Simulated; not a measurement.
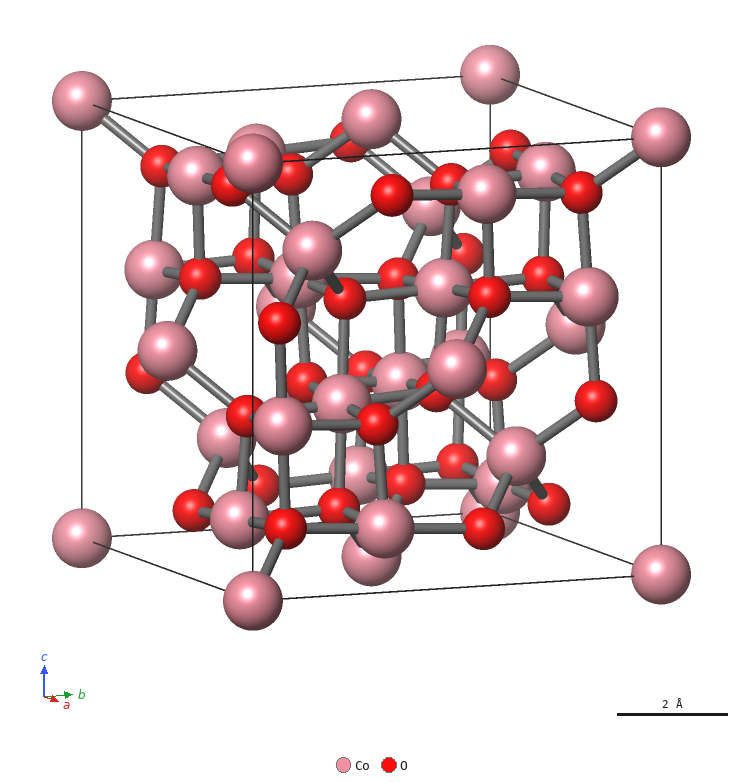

The structure as given in the input (ball-and-stick view of the cell 4 times as large as that of the calculation, set on its symmetry axes, seen slightly off an axis). Near neighbours in the crystal (not all of them lie inside the picture): Co has 6 O at 1.93 Å; Co has 4 O at 1.93 Å; O has 4 Co at 1.93 Å.

## Band-structure calculation, with input and output: Co3O4 (part 1 of 2)

System: Co3O4 (14 atoms in the cell).
Method: DFT PBE, scalar-relativistic, plane waves, PAW, spin-polarised.

The structure derives from an entry of the Crystallography Open Database. Figures and captions count atoms from 1; the log counts them from 0 in places.

**Input file**
```yaml
crystal:
  lattice:
    - [0.0, 4.0510921813, 4.0510921813]
    - [4.0510921813, 0.0, 4.0510921813]
    - [4.0510921813, 4.0510921813, 0.0]
  atoms:
    - { symbol: Co, position: [0.625, 0.625, 0.625], spin: 0.11 }
    - { symbol: Co, position: [0.125, 0.625, 0.625], spin: 0.11 }
    - { symbol: Co, position: [0.625, 0.625, 0.125], spin: 0.11 }
    - { symbol: Co, position: [0.625, 0.125, 0.625], spin: 0.11 }
    - { symbol: Co, position: [0.0, 0.0, 0.0], spin: 2.4 }
    - { symbol: Co, position: [0.25, 0.25, 0.25], spin: 2.4 }
    - { symbol: O, position: [0.387832842, 0.387832842, 0.387832842] }
    - { symbol: O, position: [0.413498526, 0.862167158, 0.862167158] }
    - { symbol: O, position: [0.387832842, 0.387832842, 0.836501474] }
    - { symbol: O, position: [0.862167158, 0.413498526, 0.862167158] }
    - { symbol: O, position: [0.836501474, 0.387832842, 0.387832842] }
    - { symbol: O, position: [0.862167158, 0.862167158, 0.862167158] }
    - { symbol: O, position: [0.387832842, 0.836501474, 0.387832842] }
    - { symbol: O, position: [0.862167158, 0.862167158, 0.413498526] }
basis:
  ecutwfc: 420
  ecutrho_ratio: 4
kpoints:
  mp_grid: { grid: [8, 8, 8] }
  band_path:
    path:
      - [[0.0, 0.0, 0.0], [0.5, 0.0, 0.5], [0.625, 0.25, 0.625]]
      - [[0.375, 0.375, 0.75], [0.0, 0.0, 0.0], [0.5, 0.5, 0.5], [0.5, 0.25, 0.75], [0.5, 0.0, 0.5]]
    npoints: 10
hamiltonian:
  xc: pbe
scf:
  occupations: { method: gaussian, width: 0.05 }
  lower_state_search: "off"
  n_extra_bands: 59
output:
  forces: true
  stress: true
  eigenvalues: true
  populations: true
  dos: { projected: true, de: 0.02, nscf_kmesh: { grid: [12, 12, 12] } }
  bader: false
magnetization:
  spin_polarized: true
checkpoint:
  read: start.run
  write: ck
  compress: false
  write_wavefunctions: false
  write_every: 100000
```

Launch command:
```bash
dft run input.yaml --threads 4 --pin off --max-ram 10240MiB --backend cpu --events-out ev --progress --plain --runs-dir out
```

**Log**
```
Warning: checkpoint.read: spin seed differs: saved 4e432188f66b…, current 1fee214caf8f…; the loaded state replaces the seed-built initial guess (but the starting_ns of a DFT+U solve that opens without the state's occupation matrices), so the run may converge into the producing seed's basin, or, where the symmetry group that follows from this deck's starting moments and starting_ns does not hold the saved magnetisation, lose that magnetisation at its first build. Where atoms have moved since the state was saved, this difference can also decide whether moments are moved with them. A self-consistent run of this deck without the state starts from its starting moments and, under a DFT+U term, its starting_ns
scf.n_extra_bands = 59 over 75 filled bands (N_el = 150.0): the run solves 134 bands
Engine: dft, aarch64-unknown-linux-gnu
Pseudopotentials: kind: paw
Pseudopotential: Co, paw, valence charge 17, recommended cutoff 420 eV (normal), Co.paw
Pseudopotential: O, paw, valence charge 6, recommended cutoff 420 eV (normal), O.paw
Functional definition: PBE
  parameter kappa = 0.804
  parameter beta = 0.06672455060314922
  exchange = pbe_x(kappa = kappa, mu = beta*pi^2/3)
  correlation = pbe_c(beta = beta)
Crystal: 14 atoms, lattice volume = 132.968 Å³
Basis set: ecut = 420 eV, 2637 PW (Γ), exchange–correlation on 80×80×80 points (8 copies of the dense FFT grid, shifted against one another)
Bands: 134, of which v1, the nominal top of the filled ones, is band 75 counted from 1 (74 counted from 0)
Symmetry: 48 space group operations
Space group: Fd-3m (ITA 227), of the structure as read, at distance tolerance 5.1e-5 Å
Magnetic group: BNS 227.128 (UNI 1630), of the structure as read, at distance tolerance 5.1e-5 Å
k-points: 29 of 512
Non-local potential: Co, projectors of the file, l = 0: 3, l = 1: 2, l = 2: 3, l = 3: 1
Non-local potential: O, projectors of the file, l = 0: 2, l = 1: 2, l = 2: 1
PAW form: soft (Blöchl's): semilocal exchange-correlation on the pseudo side does not see the compensation charge
PAW one-centre angular grid: Co, 590 points (default); XC on 64 Gauss nodes
PAW one-centre angular grid: O, 110 points (default); XC on 64 Gauss nodes
Initial density: read from a saved state, or passed on in memory by an earlier SCF of this step, an earlier step, the calling program or the single point that the run made first
Starting moments: Σ|m| = 5.24 μB on 6 of 14 sites; this step starts from the density that it was given
Initial wavefunctions: pseudopotential atomic-orbital guess
Functional: x = pbe(κ = 0.804, μ = 0.2195149727645171), c = pbe(β = 0.06672455060314922)
iter 1 solved again at ethr=3.90e-8 eV; its pass at ethr=3.10e-3 eV (dr2=5.85e-5 eV) is discarded
SCF iter   1: F=—  HF=-35290.861639 eV  |F-HF|=—  |Δ(HF+E_count)|=         —  Δρ=2.10e-7 (↑1.99e-7 ↓2.10e-7)  dr2=4.90e-11  dr2_m=9.21e-12  M=6.000 μB ∫|m|=6.059 μB  β_m=0.30  ethr=3.90e-8  ⟨swp⟩=6.8  Hψ=60535  notcnv=0  defer=2
eigensolver tolerance schedule: the retry pair's looser diagonalisation over-reported the residual by 1193241.29 of it (diagonalisation noise at an unbounded share of the residual, at the tolerance the schedule requests for it); recorded, not acted on — ethr = c·dr2/N_el stays at c = 1.0e-1
preconditioner: auto → Resta (q_TF=auto, 2.784 Å⁻¹)  ε∞=3.5  [insulator: Δε(μ)=0.364 eV  Ē_g=20.423 eV  σ=0.050 eV  W_gap=1.00  n_scr=58 (ndim 8)  ℏωp=32.5 eV  f_vac=0.039  D(μ)=0.00/eV (n_scr^D=0)  ε∞_Penn≈3.5]
spin=Collinear: Resta preconditioning applied to the charge; magnetization (m = ρ↑ − ρ↓) channel mixes plain (no charge-response kernel on spin).
SCF iter   2: F=-35290.861638 eV  HF=-35290.861638 eV  |F-HF|=2.91e-11  |Δ(HF+E_count)|=   8.32e-7  Δρ=1.35e-7 (↑8.02e-8 ↓1.35e-7)  dr2=3.16e-11  dr2_m=2.17e-12  M=6.000 μB ∫|m|=6.059 μB  ethr=1.00e-12  ⟨swp⟩=9.1  Hψ=31084  notcnv=0
SCF 1 converged in 2 iterations: F = -35290.861638 eV  dr2 = 3.16e-11
  greatest PAW one-centre occupation: 1.003 electrons in one spin orbital (limit 2), on the Co atom at site 5 (counted from 0), in its partial waves of l = 1
NSCF: frozen V_eff on 62 k-points
NSCF: frozen V_eff on 72 k-points
WARN: this result may not be the lowest state: it starts from a saved state, and a run that led to that state saw a lower one. See that run's warnings
SCF converged after 2 iterations
Magnetization: 6.0000 μB (78.0000 up, 72.0000 down)
Absolute magnetization: 6.0804 μB (∫|ρ↑−ρ↓|, with the PAW one-centre terms)
Spin contamination: 0.1124 ħ² per cell (⟨S²⟩ above its minimum at these occupations)
Per-site moments (μB) at R_I (Å): [(0.1012868967390866, 0.7949657691939761), (0.10128689673908677, 0.7949657691939759), (0.10128689673908693, 0.7949657691939759), (0.10128689673908635, 0.7949657691939759), (2.178531004426878, 0.7978833684488352), (2.178531004426878, 0.7978833684488355), (0.0731676233034043, 0.7949657691939761), (0.07316762330340408, 0.7949657691939759), (0.07316762330340444, 0.7949657691939761), (0.07316762330340414, 0.7949657691939759), (0.07316762330340447, 0.7949657691939761), (0.07316762330340378, 0.7949657691939763), (0.07316762330340443, 0.7949657691939761), (0.07316762330340373, 0.7949657691939759)]
Free energy (F): -35290.861638 eV
Harris-Foulkes:  -35290.861638 eV  (|F-HF|=2.91e-11)
Internal energy: -35290.861638 eV  (E = F + TS)
E sigma→0 (E₀):  -35290.861638 eV
Fermi energy:    12.542491 eV
--- Per-component energies (eV) ---
  E_band       = -1997.013489
  E_kinetic    = 4086.647139
  E_local      = -23225.481828  (includes V_loc(G=0)·N_el)
  E_nonlocal   = 3132.364598
  E_hartree    = 9587.763133
  E_xc         = -1530.453722
  E_vxc        = -1966.306712  (∫ρ·V_xc dr)
  E_paw        = -10349.970204  (= ΣΔE_a)
  E_vpaw       = -3199.782009  (= ΣTr[D̂ρ^β])
  E_aug_tail   = 0.018967  (compensation charges beyond the density's cutoff)
  E_ewald      = -16991.749721
  E_smearing   = -0.000000  (= −TS)
  E_closure    = 0.000000  (closes the sum)
  Σ components = -35290.861638   (vs F -35290.861638, Δ=0.00e0)
--- Forces (eV/Å), atoms counted from 1 ---
  atom   1  Co     0.00000000    -0.00000000     0.00000000
  atom   2  Co     0.00000000    -0.00000000     0.00000000
  atom   3  Co     0.00000000     0.00000000     0.00000000
  atom   4  Co     0.00000000     0.00000000    -0.00000000
  atom   5  Co    -0.00000000    -0.00000000     0.00000000
  atom   6  Co     0.00000000     0.00000000     0.00000000
  atom   7  O     -0.00020604    -0.00020604    -0.00020604
  atom   8  O      0.00020604    -0.00020604    -0.00020604
  atom   9  O      0.00020604     0.00020604    -0.00020604
  atom  10  O     -0.00020604     0.00020604    -0.00020604
  atom  11  O     -0.00020604     0.00020604     0.00020604
  atom  12  O      0.00020604     0.00020604     0.00020604
  atom  13  O      0.00020604    -0.00020604     0.00020604
  atom  14  O     -0.00020604    -0.00020604     0.00020604
  max |Σ_I F_I| component: 1.10e-17 eV/Å
--- Stress (GPa, compression-positive) ---
        0.007528      -0.000000       0.000000
        0.000000       0.007528       0.000000
        0.000000      -0.000000       0.007528
  P = ⅓ Tr σ = 0.0075 GPa (0.075 kbar)
--- Band table (eV; the first three rows and the last of 58) ---
  k-point 0 ↑: bands = ["-84.2126", "-84.2125", "-82.8759", "-82.8700", "-82.8700", "-82.8700", "-47.4958", "-47.4958", "-47.4958", "-47.4946", "-47.4946", "-47.4946", "-46.2501", "-46.1954", "-46.1954", "-46.1954", "-46.1471", "-46.1471", "-46.1405", "-46.1405", "-46.1405", "-46.1258", "-46.1258", "-46.1258", "-8.3071", "-6.9026", "-6.6133", "-6.6133", "-6.6133", "-6.5780", "-6.5780", "-6.5780", "3.8568", "4.7894", "4.7894", "4.7894", "5.2828", "5.7081", "5.7081", "6.5906", "6.5906", "6.6677", "6.6677", "6.6677", "7.2673", "7.2673", "7.2673", "7.3048", "7.3048", "7.3048", "8.6740", "8.6740", "8.6740", "8.8275", "8.8275", "8.8275", "9.9893", "9.9893", "10.3628", "10.3628", "10.3628", "10.7409", "10.7409", "10.8216", "10.8216", "11.2845", "11.2845", "11.2845", "11.2999", "11.5888", "11.5888", "11.5888", "11.6606", "11.6606", "11.6606", "11.8480", "11.8480", "11.8480", "14.0334", "14.0334", "14.0334", "14.1336", "14.1336", "14.1336", "14.4124", "14.4124", "15.6534", "20.0494", "20.0494", "20.0494", "20.2378", "20.6265", "20.6265", "20.6265", "23.4024", "25.1234", "25.1234", "25.1234", "25.4820", "25.4820", "26.3844", "26.3844", "26.6269", "27.8283", "28.4696", "28.4696", "28.4696", "29.9437", "29.9437", "29.9437", "30.7279", "30.7279", "32.0668", "32.0668", "32.0668", "32.1386", "32.1386", "32.1386", "32.9065", "32.9065", "32.9065", "33.7002", "34.5379", "34.5379", "34.5379", "37.9042", "38.3303", "38.3303", "38.3303", "38.3734", "38.3734", "38.3734", "39.8541", "39.8541"]
```

The run behind this (14 atoms in its input, 2 SCF iterations) took 1.7 min of wall time on 4 threads of Arm Neoverse V1, with a peak memory of 1.8 GiB. The host was shared with other jobs. The program was a development build.
